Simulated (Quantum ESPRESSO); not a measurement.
# CoSi: single-point calculation (part 1 of 2)

System: CoSi (8 atoms in the cell).
Method: Kohn-Sham DFT of a periodic cell, LDA, GBRV 1.5 LDA, spin-polarised (Quantum ESPRESSO 7.5).

The structure derives from an entry of the Crystallography Open Database. The volume is scaled by 1.04.

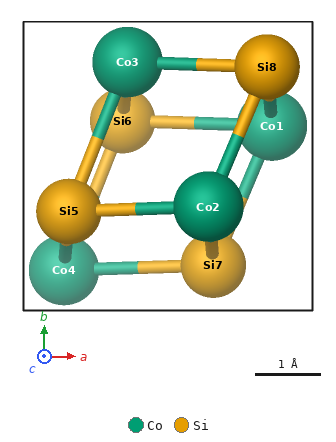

**Figure 1.** The structure (ball-and-stick view of the cell of the calculation, along the c axis; atoms are numbered from 1 in the order of the input). An atom can appear more than once, as a periodic image. Near neighbours in the periodic cell (some may lie outside the picture): Co has 7 Si at 2.31 to 2.50 Å; Si has 7 Co at 2.31 to 2.50 Å.

Key numbers

```tsv
quantity	value
outcome	converged
space group (tolerance 0.01 Å)	P2₁3 (198)
electrons treated	84
free energy	−16766.2096 eV
Fermi energy	15.412 eV
gap on the k-point mesh	none (metallic)
net moment of the cell	0.00 μB
integrated absolute moment	0.00 μB
pressure	−19.90 GPa
largest force (length of the vector)	0.169 eV/Å
hardware	2 threads of Arm Neoverse N1, 24 GiB of memory available, shared host
wall time	3.5 min (CPU time 7 min)
peak memory	0.62 GiB
```

Notes

The cell is under a tension of 19.9 GPa at this level, so it is not at its volume of zero pressure.

Input file
```
&CONTROL
  calculation = 'scf'
  prefix = 'pwscf'
  outdir = './tmp'
  pseudo_dir = './pseudo'
  tprnfor = .true.
  tstress = .true.
  disk_io = 'nowf'
/
&SYSTEM
  ibrav = 0
  nat = 8
  ntyp = 2
  ecutwfc = 56
  ecutrho = 448
  nbnd = 58
  occupations = 'smearing'
  smearing = 'fd'
  degauss = 0.00367493
  nspin = 2
  starting_magnetization(1) = 0.1176
  starting_magnetization(2) = 0
/
&ELECTRONS
  conv_thr = 1.6d-09
  electron_maxstep = 120
  mixing_beta = 0.3
/
ATOMIC_SPECIES
Co    58.9332 co_lda_v1.2.uspp.F.UPF
Si    28.0850 si_lda_v1.uspp.F.UPF
CELL_PARAMETERS angstrom
   4.4964014342    0.0000000000    0.0000000000
   0.0000000000    4.4964014342    0.0000000000
   0.0000000000    0.0000000000    4.4964014342
ATOMIC_POSITIONS crystal
Co     0.8600000000    0.6400000000    0.3600000000
Co     0.6400000000    0.3600000000    0.8600000000
Co     0.3600000000    0.8600000000    0.6400000000
Co     0.1400000000    0.1400000000    0.1400000000
Si     0.1570000000    0.3430000000    0.6570000000
Si     0.3430000000    0.6570000000    0.1570000000
Si     0.6570000000    0.1570000000    0.3430000000
Si     0.8430000000    0.8430000000    0.8430000000
K_POINTS automatic
5 5 5 0 0 0
```

Launch command:
```bash
OMP_NUM_THREADS=1 mpirun -n 2 pw.x -nk 2 -in pw.in > pw.out
```

Output
```
This program is part of the open-source Quantum ESPRESSO suite
     for quantum simulation of materials; please cite
         "P. Giannozzi et al., J. Phys.:Condens. Matter 21 395502 (2009);
         "P. Giannozzi et al., J. Phys.:Condens. Matter 29 465901 (2017);
         "P. Giannozzi et al., J. Chem. Phys. 152 154105 (2020);
          URL
     in publications or presentations arising from this work. More details at

     Message from routine setup:
     using ibrav=0 with symmetry is DISCOURAGED, use correct ibrav instead

     K-points division:     npool     =       2
     Subspace diagonalization in iterative solution of the eigenvalue problem:
     a serial algorithm will be used

     G-vector sticks info
     --------------------
     sticks:   dense  smooth     PW     G-vecs:    dense   smooth      PW
     Sum        2569    1289    365                98289    34697    5257

     Using Slab Decomposition

     bravais-lattice index     =            0
     lattice parameter (alat)  =       8.4970  a.u.
     unit-cell volume          =     613.4679 (a.u.)^3
     number of atoms/cell      =            8
     number of atomic types    =            2
     number of electrons       =        84.00
     number of Kohn-Sham states=           58
     kinetic-energy cutoff     =      56.0000  Ry
     charge density cutoff     =     448.0000  Ry
     scf convergence threshold =      1.6E-09
     mixing beta               =       0.3000
     number of iterations used =            8  plain     mixing
     Exchange-correlation= SLA  PZ   NOGX NOGC
                           (   1   1   0   0   0   0   0)

     celldm(1)=   8.496967  celldm(2)=   0.000000  celldm(3)=   0.000000
     celldm(4)=   0.000000  celldm(5)=   0.000000  celldm(6)=   0.000000

     crystal axes: (cart. coord. in units of alat)
               a(1) = (   1.000000   0.000000   0.000000 )
               a(2) = (   0.000000   1.000000   0.000000 )
               a(3) = (   0.000000   0.000000   1.000000 )

     reciprocal axes: (cart. coord. in units 2 pi/alat)
               b(1) = (  1.000000  0.000000  0.000000 )
               b(2) = (  0.000000  1.000000  0.000000 )
               b(3) = (  0.000000  0.000000  1.000000 )

     PseudoPot. # 1 for Co read from file:
     co_lda_v1.2.uspp.F.UPF
     Pseudo is Ultrasoft + core correction, Zval = 17.0
     Generated by new atomic code, or converted to UPF format
     Using radial grid of  863 points,  6 beta functions with:
                l(1) =   0
                l(2) =   0
                l(3) =   1
                l(4) =   1
                l(5) =   2
                l(6) =   2
     Q(r) pseudized with  8 coefficients,  rinner =    1.200   1.200   1.200
                                                       1.200   1.200

     PseudoPot. # 2 for Si read from file:
     si_lda_v1.uspp.F.UPF
     Pseudo is Ultrasoft + core correction, Zval =  4.0
     Generated by new atomic code, or converted to UPF format
     Using radial grid of  899 points,  6 beta functions with:
                l(1) =   0
                l(2) =   0
                l(3) =   1
                l(4) =   1
                l(5) =   2
                l(6) =   2
     Q(r) pseudized with  8 coefficients,  rinner =    0.900   0.900   0.900
                                                       0.900   0.900

     atomic species   valence    mass     pseudopotential
     Co               17.00    58.93320     Co( 1.00)
     Si                4.00    28.08500     Si( 1.00)

     Starting magnetic structure
     atomic species   magnetization
     Co              0.118
     Si              0.000

     12 Sym. Ops. (no inversion) found ( 9 have fractional translation)

   Cartesian axes

     site n.     atom                  positions (alat units)
         1        Co     tau(   1) = (   0.8600000   0.6400000   0.3600000  )
         2        Co     tau(   2) = (   0.6400000   0.3600000   0.8600000  )
         3        Co     tau(   3) = (   0.3600000   0.8600000   0.6400000  )
         4        Co     tau(   4) = (   0.1400000   0.1400000   0.1400000  )
         5        Si     tau(   5) = (   0.1570000   0.3430000   0.6570000  )
         6        Si     tau(   6) = (   0.3430000   0.6570000   0.1570000  )
         7        Si     tau(   7) = (   0.6570000   0.1570000   0.3430000  )
         8        Si     tau(   8) = (   0.8430000   0.8430000   0.8430000  )

     number of k points=    11  Fermi-Dirac smearing, width (Ry)=  0.0037
                       cart. coord. in units 2pi/alat
        k(    1) = (   0.0000000   0.0000000   0.0000000), wk =   0.0080000
        k(    2) = (   0.0000000   0.0000000   0.2000000), wk =   0.0480000
        k(    3) = (   0.0000000   0.0000000   0.4000000), wk =   0.0480000
        k(    4) = (   0.0000000   0.2000000   0.2000000), wk =   0.0960000
        k(    5) = (   0.0000000   0.2000000   0.4000000), wk =   0.0960000
        k(    6) = (   0.0000000   0.4000000   0.4000000), wk =   0.0960000
        k(    7) = (   0.2000000   0.2000000   0.2000000), wk =   0.0640000
        k(    8) = (   0.2000000   0.2000000   0.4000000), wk =   0.1920000
        k(    9) = (   0.2000000   0.4000000   0.4000000), wk =   0.1920000
        k(   10) = (   0.4000000   0.4000000   0.4000000), wk =   0.0640000
        k(   11) = (   0.0000000   0.4000000   0.2000000), wk =   0.0960000

     Dense  grid:    98289 G-vectors     FFT dimensions: (  60,  60,  60)

     Smooth grid:    34697 G-vectors     FFT dimensions: (  48,  48,  48)

     Check: negative core charge=   -0.000017
     Generating pointlists ...
     new r_m :   0.2122 (alat units)  1.8030 (a.u.) for type    1
     new r_m :   0.2122 (alat units)  1.8030 (a.u.) for type    2

     Initial potential from superposition of free atoms

     starting charge      79.9976, renormalised to      84.0000
     Starting wfcs are   68 randomized atomic wfcs

     Self-consistent Calculation

     iteration #  1     ecut=    56.00 Ry     beta= 0.30
     Davidson diagonalization with overlap
     ethr =  1.00E-02,  avg # of iterations =  3.7

     total energy              =   -1210.22316317 Ry
     estimated scf accuracy    <      62.97699437 Ry

     total magnetization       =     2.39 Bohr mag/cell
     absolute magnetization    =     3.04 Bohr mag/cell

     iteration #  2     ecut=    56.00 Ry     beta= 0.30
     Davidson diagonalization with overlap
     ethr =  1.00E-02,  avg # of iterations =  3.0

     total energy              =   -1229.21783641 Ry
     estimated scf accuracy    <      49.97798690 Ry

     total magnetization       =     0.17 Bohr mag/cell
     absolute magnetization    =     0.50 Bohr mag/cell

     iteration #  3     ecut=    56.00 Ry     beta= 0.30
     Davidson diagonalization with overlap
     ethr =  1.00E-02,  avg # of iterations =  2.0

     total energy              =   -1232.25268212 Ry
     estimated scf accuracy    <       3.63731318 Ry

     total magnetization       =     0.71 Bohr mag/cell
     absolute magnetization    =     1.96 Bohr mag/cell

     iteration #  4     ecut=    56.00 Ry     beta= 0.30
     Davidson diagonalization with overlap
     ethr =  4.33E-03,  avg # of iterations =  1.0

     total energy              =   -1232.43563513 Ry
     estimated scf accuracy    <       0.87870223 Ry

     total magnetization       =     0.98 Bohr mag/cell
     absolute magnetization    =     2.19 Bohr mag/cell

     iteration #  5     ecut=    56.00 Ry     beta= 0.30
     Davidson diagonalization with overlap
     ethr =  1.05E-03,  avg # of iterations =  2.3

     total energy              =   -1232.02403289 Ry
     estimated scf accuracy    <       2.89712918 Ry

     total magnetization       =     0.54 Bohr mag/cell
     absolute magnetization    =     1.27 Bohr mag/cell

     iteration #  6     ecut=    56.00 Ry     beta= 0.30
     Davidson diagonalization with overlap
     ethr =  1.05E-03,  avg # of iterations =  2.0

     total energy              =   -1232.29456430 Ry
     estimated scf accuracy    <       0.06686143 Ry

     total magnetization       =     0.47 Bohr mag/cell
     absolute magnetization    =     1.23 Bohr mag/cell

     iteration #  7     ecut=    56.00 Ry     beta= 0.30
     Davidson diagonalization with overlap
     ethr =  7.96E-05,  avg # of iterations =  7.0

     total energy              =   -1232.26774421 Ry
     estimated scf accuracy    <       0.05688021 Ry

     total magnetization       =     0.23 Bohr mag/cell
     absolute magnetization    =     0.75 Bohr mag/cell

     iteration #  8     ecut=    56.00 Ry     beta= 0.30
     Davidson diagonalization with overlap
     ethr =  6.77E-05,  avg # of iterations =  2.8

     total energy              =   -1232.20450186 Ry
     estimated scf accuracy    <       0.64297647 Ry

     total magnetization       =     0.09 Bohr mag/cell
     absolute magnetization    =     0.30 Bohr mag/cell

     iteration #  9     ecut=    56.00 Ry     beta= 0.30
     Davidson diagonalization with overlap
     ethr =  6.77E-05,  avg # of iterations =  3.0

     total energy              =   -1232.29350068 Ry
     estimated scf accuracy    <       0.01714923 Ry

     total magnetization       =     0.02 Bohr mag/cell
     absolute magnetization    =     0.10 Bohr mag/cell

     iteration # 10     ecut=    56.00 Ry     beta= 0.30
     Davidson diagonalization with overlap
     ethr =  2.04E-05,  avg # of iterations =  1.0

     total energy              =   -1232.29358714 Ry
     estimated scf accuracy    <       0.00430905 Ry

     total magnetization       =     0.02 Bohr mag/cell
     absolute magnetization    =     0.08 Bohr mag/cell

     iteration # 11     ecut=    56.00 Ry     beta= 0.30
     Davidson diagonalization with overlap
     ethr =  5.13E-06,  avg # of iterations =  2.6

     total energy              =   -1232.29355120 Ry
     estimated scf accuracy    <       0.00082506 Ry

     total magnetization       =     0.01 Bohr mag/cell
     absolute magnetization    =     0.04 Bohr mag/cell

     iteration # 12     ecut=    56.00 Ry     beta= 0.30
     Davidson diagonalization with overlap
     ethr =  9.82E-07,  avg # of iterations =  2.3

     total energy              =   -1232.29367644 Ry
     estimated scf accuracy    <       0.00001201 Ry

     total magnetization       =    -0.00 Bohr mag/cell
     absolute magnetization    =     0.01 Bohr mag/cell

     iteration # 13     ecut=    56.00 Ry     beta= 0.30
     Davidson diagonalization with overlap
     ethr =  1.43E-08,  avg # of iterations =  2.6

     total energy              =   -1232.29367735 Ry
     estimated scf accuracy    <       0.00001632 Ry

     total magnetization       =     0.00 Bohr mag/cell
     absolute magnetization    =     0.00 Bohr mag/cell

     iteration # 14     ecut=    56.00 Ry     beta= 0.30
     Davidson diagonalization with overlap
     ethr =  1.43E-08,  avg # of iterations =  1.1

     total energy              =   -1232.29367747 Ry
     estimated scf accuracy    <       0.00000272 Ry

     total magnetization       =     0.00 Bohr mag/cell
     absolute magnetization    =     0.00 Bohr mag/cell

     iteration # 15     ecut=    56.00 Ry     beta= 0.30
     Davidson diagonalization with overlap
     ethr =  3.24E-09,  avg # of iterations =  2.0

     total energy              =   -1232.29367795 Ry
     estimated scf accuracy    <       0.00000004 Ry

     total magnetization       =     0.00 Bohr mag/cell
     absolute magnetization    =     0.00 Bohr mag/cell

     iteration # 16     ecut=    56.00 Ry     beta= 0.30
     Davidson diagonalization with overlap
     ethr =  4.32E-11,  avg # of iterations =  5.1

     total energy              =   -1232.29367799 Ry
     estimated scf accuracy    <       0.00000002 Ry

     total magnetization       =    -0.00 Bohr mag/cell
     absolute magnetization    =     0.00 Bohr mag/cell

     iteration # 17     ecut=    56.00 Ry     beta= 0.30
     Davidson diagonalization with overlap
     ethr =  2.74E-11,  avg # of iterations =  2.0

     Magnetic moment per site  (integrated on atomic sphere of radius R)
     atom   1 (R=0.212)  charge= 15.3474  magn=  0.0000
     atom   2 (R=0.212)  charge= 15.3474  magn=  0.0000
     atom   3 (R=0.212)  charge= 15.3474  magn=  0.0000
     atom   4 (R=0.212)  charge= 15.3474  magn=  0.0000
     atom   5 (R=0.212)  charge=  1.7429  magn= -0.0000
     atom   6 (R=0.212)  charge=  1.7429  magn= -0.0000
     atom   7 (R=0.212)  charge=  1.7429  magn= -0.0000
     atom   8 (R=0.212)  charge=  1.7429  magn= -0.0000

     End of self-consistent calculation

 ------ SPIN UP ------------

          k = 0.0000 0.0000 0.0000 (  4385 PWs)   bands (ev):

   -78.6122 -78.6022 -78.6022 -78.6022 -42.4068 -42.4068 -42.4068 -42.3704
   -42.3370 -42.3370 -42.3370 -42.3043 -42.3043 -42.2909 -42.2909 -42.2909
     2.0961   7.4249   7.4249   7.4249  10.1104  10.1104  10.1104  11.7880
    11.7880  11.7880  12.3159  12.4360  12.4360  12.7477  12.7477  12.7477
    13.1693  13.1693  13.1693  14.5262  14.5262  14.5262  14.6487  14.6487
    15.3682  15.3682  15.3682  17.6814  17.6814  17.6814  18.2116  18.2116
    18.8043  18.8043  18.8043  20.1732  21.2520  21.2520  21.2520  23.4458
    23.4458  23.4458

          k = 0.0000 0.0000 0.2000 (  4324 PWs)   bands (ev):

   -78.6114 -78.6042 -78.6020 -78.6012 -42.4114 -42.4080 -42.3990 -42.3730
   -42.3444 -42.3399 -42.3259 -42.3036 -42.3012 -42.2934 -42.2933 -42.2901
     2.3833   6.0940   7.6059   8.2419   9.5484  10.2712  10.7940  11.1333
    11.2859  12.0789  12.4894  12.5350  12.6999  12.7154  12.7824  12.8014
    13.1036  13.1162  13.4652  14.2514  14.3789  14.5821  14.6519  14.7546
    15.1147  15.2640  15.9250  16.9824  17.1222  17.3795  17.6034  18.6215
    19.1453  19.1746  19.5828  20.4511  20.9438  21.9936  22.1396  22.3546
    22.4591  23.8783

          k = 0.0000 0.0000 0.4000 (  4332 PWs)   bands (ev):
```
